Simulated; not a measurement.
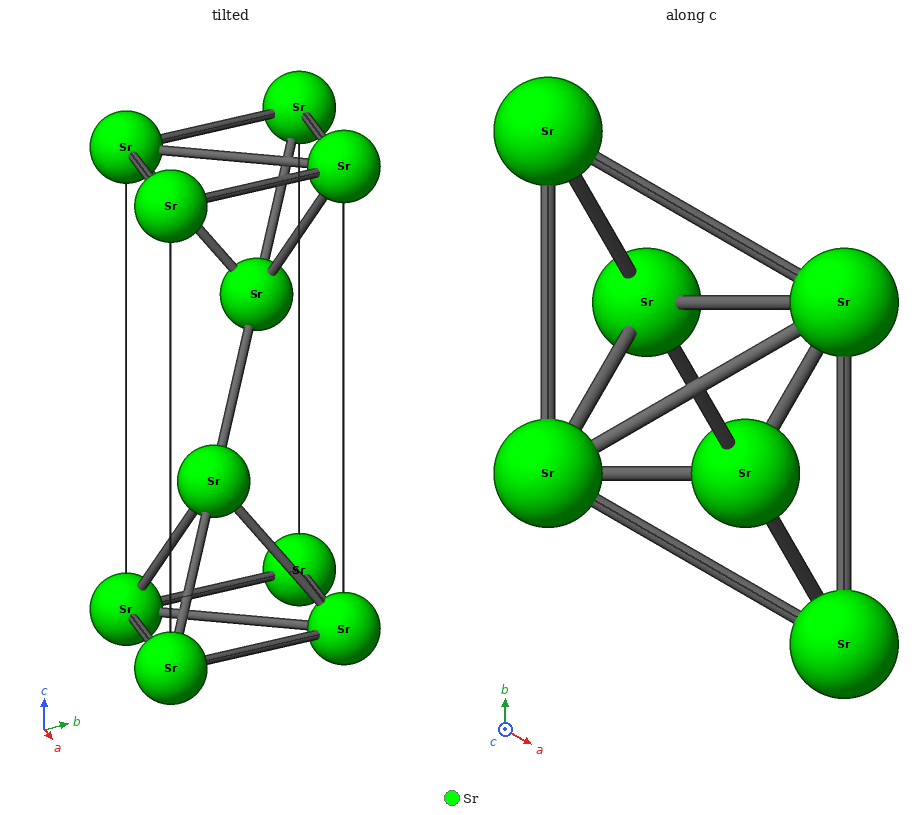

An orthographic ball-and-stick view of the structure, slightly off an axis and along the c axis. Atoms at the boundary of the conventional unit cell (the box) are drawn once for each face, edge or corner they touch.

> What is the number of atoms per cell?

3 (strontium), counting shared atoms by their share.

> What kind of lattice is this?

Rhombohedral (trigonal R) lattice; the crystal system is trigonal.

> Name the space group.

R-3m (No. 166), with Sr on 3a.

The model was built from a structure as deposited in the Crystallography Open Database. The cell was then strained or its atoms displaced on purpose. A calculation with the program used it as input.

Timing: the PBEsol single point behind this took 4.3 s of wall time on one thread of Arm Neoverse V2, with a peak memory of 0.33 GiB. The host was shared, so the time is rough. The program was a development build.
